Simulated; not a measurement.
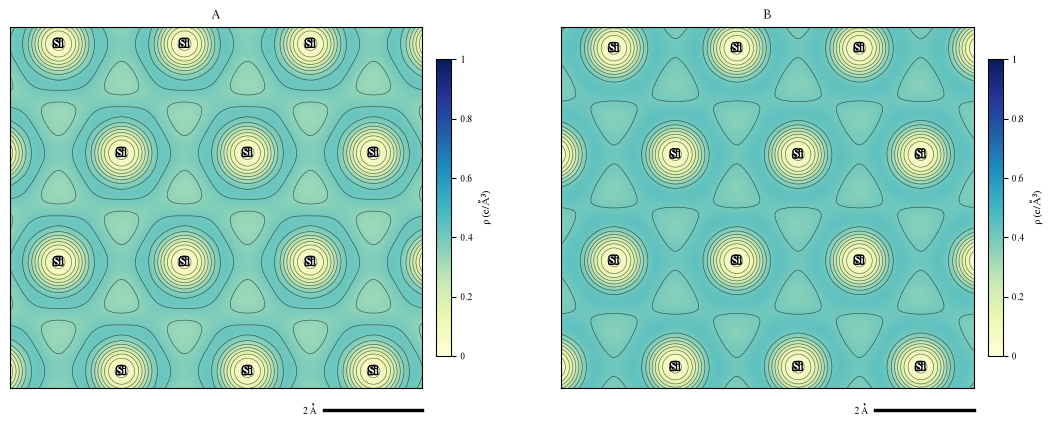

Si. The valence pseudo-density of two cells that differ in size and shape, on the (001) plane of each (indices in the axes of the calculation cell), at one length scale and on one colour scale; one has 13.2 and the other 13.9 Å³ an atom.

Space group P6/mmm; a cell that goes back to a database of computed crystals (as listed there, or changed since), not necessarily the ambient phase.

Level of theory: DFT r2SCAN, scalar-relativistic, plane waves, PAW.

The density is the valence pseudo-density of a PAW calculation; it isn't the true density close to the nuclei.

The larger cell:

```cif
data_structure
_symmetry_space_group_name_H-M 'P 1'
_symmetry_Int_Tables_number 1
_cell_length_a 2.5550
_cell_length_b 2.5550
_cell_length_c 2.4664
_cell_angle_alpha 90.000
_cell_angle_beta 90.000
_cell_angle_gamma 120.000
_cell_volume 13.94
loop_
_atom_site_label
_atom_site_type_symbol
_atom_site_fract_x
_atom_site_fract_y
_atom_site_fract_z
_atom_site_occupancy
Si1 Si 0.00000 0.00000 0.00000 1
```

The smaller cell: a = 2.490 Å, b = 2.490 Å, c = 2.466 Å, α = 90.00°, β = 90.00°, γ = 120.00°.

**Which panel shows the smaller cell, and what does the compression change?**

Panel B is the smaller cell, by 5 % in volume. From the larger cell to the smaller, one Si–Si contact goes from 2.56 to 2.49 Å, and the density at its midpoint from 0.37 to 0.41 e/Å³; the pressure goes from 9 to 17 GPa.

Time and hardware: of two timed runs behind this (r2SCAN single point), the shorter needed 8 s of wall time and the longer 8.6 s, on one thread of Intel Xeon at 2.7 GHz. Launch command: `dft run input.yaml --threads 1 --pin off --max-ram 2560MiB --backend cpu --events-out ev --progress --plain --runs-dir out`. The hosts were shared with other jobs. The program was a development build.
